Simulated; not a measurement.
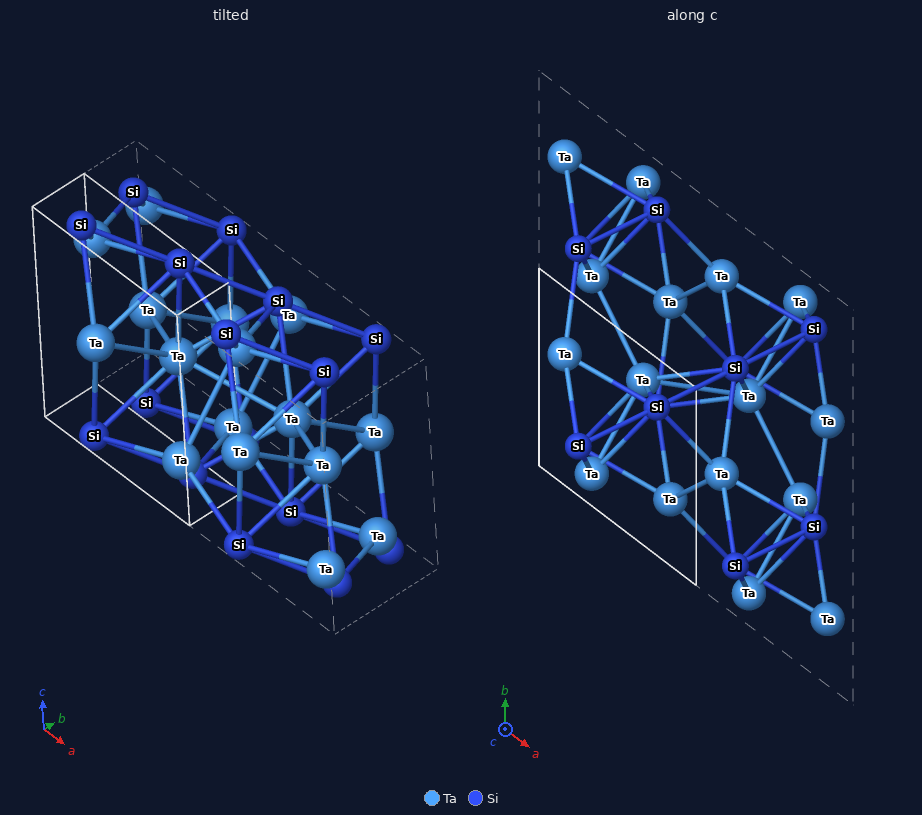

The figure gives a ball-and-stick picture of the atoms, viewed slightly off an axis and along the c axis. The solid frame is a single simulation cell within a 2×2×1 block.

Here is the input:
```yaml
crystal:
  lattice:
    - [-3.1303753497, 3.1303753497, 2.5247022099]
    - [3.1303753497, -3.1303753497, 2.5247022099]
    - [3.1303753497, 3.1303753497, -2.5247022099]
  atoms:
    - { symbol: Ta, position: [0.6635845215, 0.8364154785, 0.5] }
    - { symbol: Ta, position: [0.8364154785, 0.3364154785, 0.1728309569] }
    - { symbol: Ta, position: [0.3364154785, 0.1635845215, 0.5] }
    - { symbol: Ta, position: [0.1635845215, 0.6635845215, 0.8271690431] }
    - { symbol: Si, position: [0.25, 0.25, 0.0] }
    - { symbol: Si, position: [0.75, 0.75, 0.0] }
basis:
  ecutwfc: 500
kpoints:
  mp_grid: { grid: [12, 12, 12] }
hamiltonian:
  xc: r2scan
scf:
  occupations: { method: gaussian, width: 0.15 }
output:
  forces: true
  stress: true
  eigenvalues: true
  write_density: true
  write_potential: true
  elf: true
  volumetric_format: npy
```
Run as:
```sh
dft run input.yaml --threads 1 --pin off --max-ram 2560MiB --backend cpu --events-out ev --progress --plain --runs-dir out
```

Computational set-up: unnamed code, DFT r2SCAN, scalar-relativistic, plane waves, PAW, a 500 eV plane-wave basis, a 12×12×12 k-point grid, Gaussian smearing of 0.15 eV, no spin polarisation.

What does the calculation say: metal or gapped?

No gap: in this calculation bands cross the Fermi level.

Would the cell expand or shrink if it could?

The computed pressure is -6.5 GPa (stretched: it would shrink). The stress isn't hydrostatic: its largest component is 7.5 GPa in size.

The structure was taken from a structure listed in the Materials Project. The cell was then strained or its atoms displaced on purpose. A calculation with the program used it as input.

At this level of theory the cell isn't at rest (stretched, at -6 GPa), so its distances can differ from those at equilibrium, the more so the softer the solid.

Timing: a run of the r2SCAN single point behind this (6 atoms in its input) took 1.7 min of wall time on one thread of Arm Neoverse V1, with a peak memory of 0.94 GiB. The host was shared, and the program was a development build.
